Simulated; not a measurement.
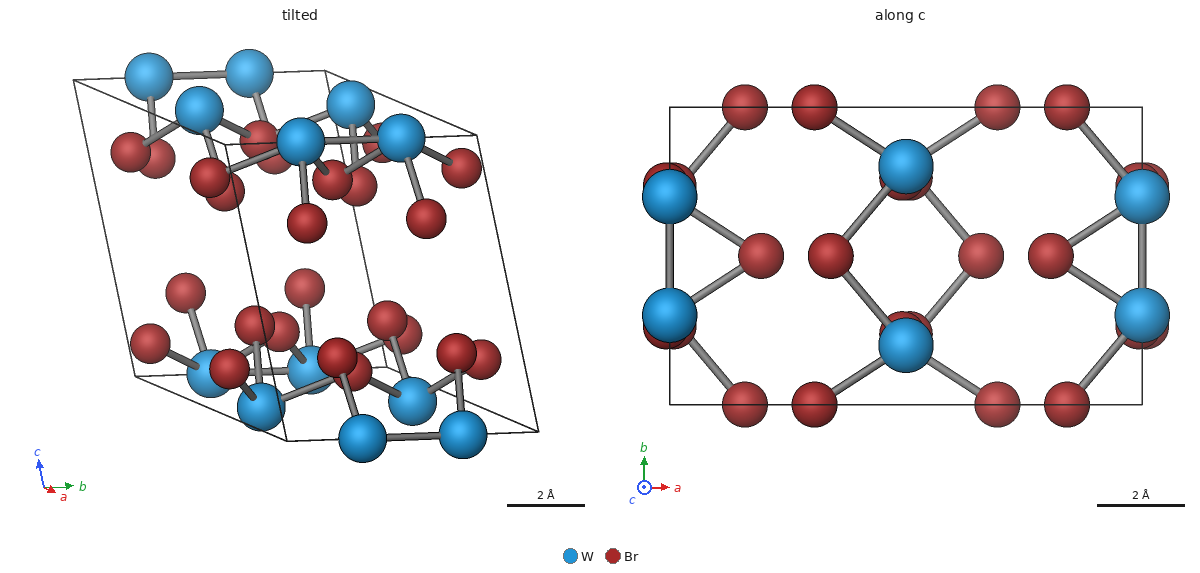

Ball-and-stick representation of a periodic structure, projected slightly off an axis and along the c axis. The frame is the conventional unit cell; atoms at its boundary are shown with their periodic copies.

A stick is drawn for Br–W up to 3.14 Å, W–W up to 2.98 Å (cut-off distances).

Question: Find the formula by counting the atoms in the cell.

Answer: WBr₄. The cell holds 4 W, 16 Br, counting shared atoms by their share.

Question: Give the crystal system and centring.

Answer: Base-centred monoclinic.

Question: State the space group and its number.

Answer: C2/m (No. 12), with W on 4g, Br on 8j, Br on 4i and Br on 4i.

Question: How do the bonded atoms link up through the crystal?

Answer: The bonds build WBr4 chains along [010].

Origin of the cell: a structure listed in the Materials Project. Earlier steps of the study may have refined or changed the cell and positions. The program was used for an electronic-structure calculation on it.

Time and hardware: the run behind this (10 atoms in its input, 3 SCF iterations) took 90 s (wall time) on one thread of Arm Neoverse V2, with a peak memory of 1 GiB. The host was shared, so the time is rough. The program was a development build.
